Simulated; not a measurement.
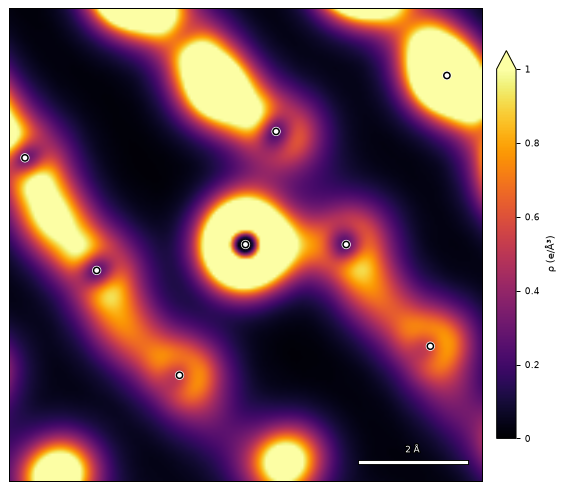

A point defect in BN, in a 64-site supercell (partly relaxed, largest force 0.16 eV/Å): valence pseudo-density, on a plane through the defect site (centre) and two of its neighbours; periodic copies of the defect may show near the edges. Circles mark nuclei.

Host space group R3m; k mesh 3×3×3, Gaussian smearing of 0.05 eV; spin-polarised. The host cell comes from a database of computed structures, not from a measurement. Periodic copies of the defect are only 8.9 Å apart, so its states may overlap. The defect started at one place with small seeded moments; other sites and spin states weren't tried.

Theory: DFT PBE, scalar-relativistic, plane waves, PAW.

Question: Which defect is it: interstitial H, a nitrogen vacancy or Cl on a nitrogen site?

Answer: Cl on a nitrogen site: the site holds an atom whose density differs from that of its host twins. Counted by group (filled d shells left out), the cell holds 2 valence electrons more than the perfect one, and no moment.

Run times: of two timed runs behind this (inputs of 64 atoms), the shorter took 16 s of wall time and the longer 7.7 min, on 4 threads of Arm Neoverse V1. The machines were shared, and the program was a development build.
